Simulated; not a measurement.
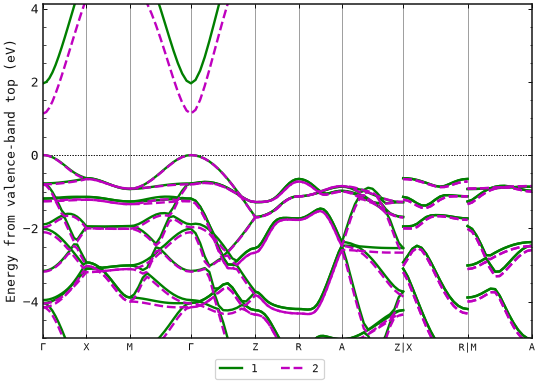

Band structures of rutile-type SnO2, space group P4_2/mnm, 6 atoms in the cell (a = 4.738 Å, c = 3.187 Å (tetragonal axes)), by two methods on the same cell. Each is counted from its own valence-band top.

Question: Which curve is which? The methods: r2SCAN, LDA.

Answer: 1 is r2SCAN; 2 is LDA. r2SCAN gives a gap of 1.96 eV along the path and LDA gives a gap of 1.13 eV along the path.

Settings. r2SCAN: built-in PAW, no spin polarisation, no spin-orbit coupling, 6×6×8 k mesh, 500 eV cutoff, Fermi-Dirac smearing of 0.05 eV. LDA: built-in PAW, no spin polarisation, no spin-orbit coupling, 6×6×8 k mesh, 420 eV cutoff, Fermi-Dirac smearing of 0.05 eV.

The PAW data sets were made with another functional. LDA, GGA and most meta-GGA functionals understate gaps.

Cost: of two timed runs behind this (inputs of 6 atoms), the shorter needed 11 s of wall time and the longer 16 s, on 2 threads of Intel Xeon Platinum 8488C (Sapphire Rapids) or Intel Xeon at 2.5 GHz (Skylake/Cascade Lake). The hosts were shared, and the program was a development build.
